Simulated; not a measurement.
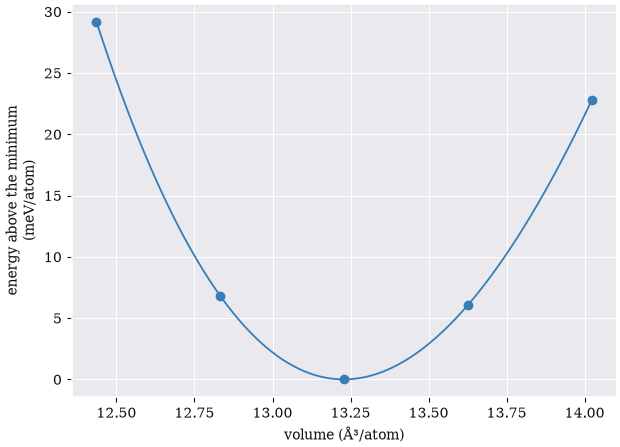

Plotted: energy above the minimum against volume for CuPd, space group Pm-3m (No. 221).

The given structure:
```xyz
2
Lattice="2.9798 0.0000 0.0000 0.0000 2.9798 0.0000 0.0000 0.0000 2.9798" Properties=species:S:1:pos:R:3 pbc="T T T"
Cu    0.0000    0.0000    0.0000
Pd    1.4899    1.4899    1.4899
```

How it was computed, with an electronic-structure code: third-order Birch-Murnaghan fit to density functional energies at scaled volumes of the given relaxed cell, shape and atoms relaxed at each volume (as far as symmetry leaves them free); energies count from the fitted minimum; plane waves with PAW datasets, Γ-centred k mesh. Level: r2SCAN, no spin polarisation.

- wave cutoff: 500 eV
- k mesh: 14×14×14
- occupations: Gaussian
- smearing width: 0.1 eV

From this curve and the settings, what does the calculation give for the pressure at the same points?

The pressure falls from 12.58 GPa at volume 12.436 Å³/atom to −8.65 GPa at 14.023 Å³/atom, and changes sign near 13.23 Å³/atom.

```json
{"volume (Å³/atom)": "12.436", "pressure (GPa)": "12.58"}
{"volume (Å³/atom)": "12.833", "pressure (GPa)": "5.69"}
{"volume (Å³/atom)": "13.230", "pressure (GPa)": "-0.02"}
{"volume (Å³/atom)": "13.627", "pressure (GPa)": "-4.74"}
{"volume (Å³/atom)": "14.023", "pressure (GPa)": "-8.65"}
```

Wall times with 2 atoms in the input, where recorded: r2SCAN single point (4 runs), 10 to 11 s each on one thread (processor not recorded); r2SCAN cell relaxation, 54 s on one thread of Arm Neoverse N1. Launch command: `dft run input.yaml --threads 1 --pin off --max-ram 2560MiB --backend cpu --events-out ev --progress --plain --runs-dir out`. Each time covers all that its run computed. Some hosts were shared, and the program was a development build.
